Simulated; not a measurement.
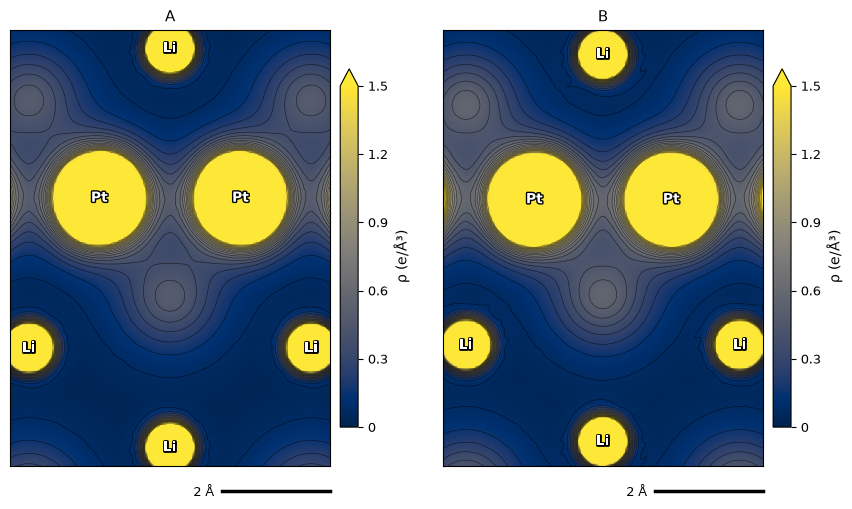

LiPt₂. The valence electron density of two cells that differ in size, on the (101̄) plane of each (indices in the axes of the calculation cell), at one length scale and on one colour scale: A has 17.0 Å³ an atom and B 15.5.

Space group Fd-3m.

The calculation used DFT PBEsol, scalar-relativistic, plane waves, PAW.

The density is the valence pseudo-density of a PAW calculation; it isn't the true density close to the nuclei.

The larger cell:

```cif
data_structure
_symmetry_space_group_name_H-M 'P 1'
_symmetry_Int_Tables_number 1
_cell_length_a 5.2470
_cell_length_b 5.2470
_cell_length_c 5.2470
_cell_angle_alpha 60.000
_cell_angle_beta 60.000
_cell_angle_gamma 60.000
_cell_volume 102.14
loop_
_atom_site_label
_atom_site_type_symbol
_atom_site_fract_x
_atom_site_fract_y
_atom_site_fract_z
_atom_site_occupancy
Li1 Li 0.50000 0.50000 0.50000 1
Li2 Li 0.75000 0.75000 0.75000 1
Pt1 Pt 0.12500 0.12500 0.12500 1
Pt2 Pt 0.62500 0.12500 0.12500 1
Pt3 Pt 0.12500 0.12500 0.62500 1
Pt4 Pt 0.12500 0.62500 0.12500 1
```

The smaller cell: a = 5.089 Å, b = 5.089 Å, c = 5.089 Å, α = 60.00°, β = 60.00°, γ = 60.00°.

What does the compression do to the bonding and the properties?

Answer. From the larger cell to the smaller, Li–Pt goes from 3.08 to 2.98 Å, and the density at its midpoint from 0.14 to 0.17 e/Å³; Pt–Pt goes from 2.62 to 2.54 Å, and the density at its midpoint from 0.5 to 0.58 e/Å³; the pressure goes from −4.2 to 11 GPa.

Of two timed runs behind this (PBEsol single point; inputs of 6 atoms), the shorter took 4 s of wall time and the longer 4.3 s, on one thread of Intel Xeon 6975P-C (Granite Rapids). Launch command: `dft run input.yaml --threads 1 --pin off --max-ram 2560MiB --backend cpu --events-out ev --progress --plain --runs-dir out`. The hosts were shared, so the times are rough. The program was a development build.
